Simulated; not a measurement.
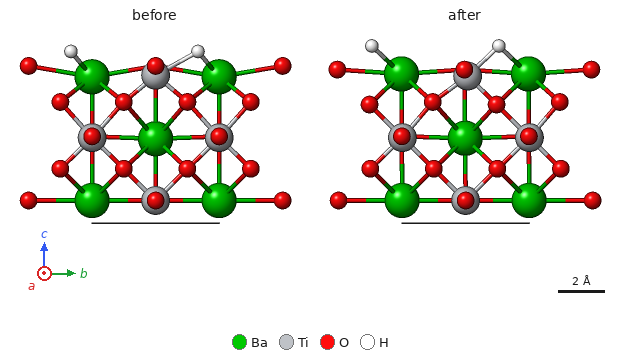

The structure of a slab of composition Ba3Ti3HO7 (cut from the Pm-3m phase) before (left) and after (right) a constrained relaxation, at one scale.

A ball-and-stick model of the cell of the calculation, outlined in the plane, without the vacuum, seen along the a axis.

Case: H put at a hollow Ti-Ba-Ba site. The slab is the (1 1 0) face of BaTiO3 with H on it. 5 atoms are held fixed.

The calculation used DFT PBEsol, scalar-relativistic, plane waves, PAW. Set-up: plane-wave cutoff 420 eV; k-point mesh 7 × 5 × 1; occupations gaussian; smearing width 0.05 eV; collinear spin; dipole correction; atoms relaxed in a fixed cell; force threshold 0.03 eV/Å; at most 70 steps.

### What changed between the two?

The atom that moves furthest is the H atom (0.47 Å at 59° to the normal (+c side)). By element the largest moves are H 0.47 Å, O 0.17 Å, Ba 0.13 Å, Ti 0.10 Å. The cell doesn't change. Near-neighbour distances that change, for instance: H–Ti 2.147 → 1.917 Å, Ba–H 2.464 → 2.681 Å, Ba–O 3.220 → 3.035 Å, Ba–O 2.633 → 2.758 Å. Bond angles that change, for instance: O–Ti–H 69.3° → 88.5°, Ba–H–Ba 107.3° → 95.5°, Ba–O–Ba 160.6° → 172.2°. After 5 accepted moves (6 points after the start) the energy has fallen by 0.544 eV per cell of the calculation. Largest force component left free by the constraints: 2.7 eV/Å at the start, 0.019 eV/Å at the end. The line search rejected the trial step at point 4 of the run, counted from 0. The run may lie on a higher electronic state than the lowest, so the end point isn't shown to be the ground-state structure. The run took 9.7 min on 2 threads of Intel(R) Xeon(R) 6975P-C (Granite Rapids) (shared host), peak memory 2.1 GiB.

Limits of the set-up: the periodic images lie only 4.0 Å apart, so the values are limited by the cell's size.
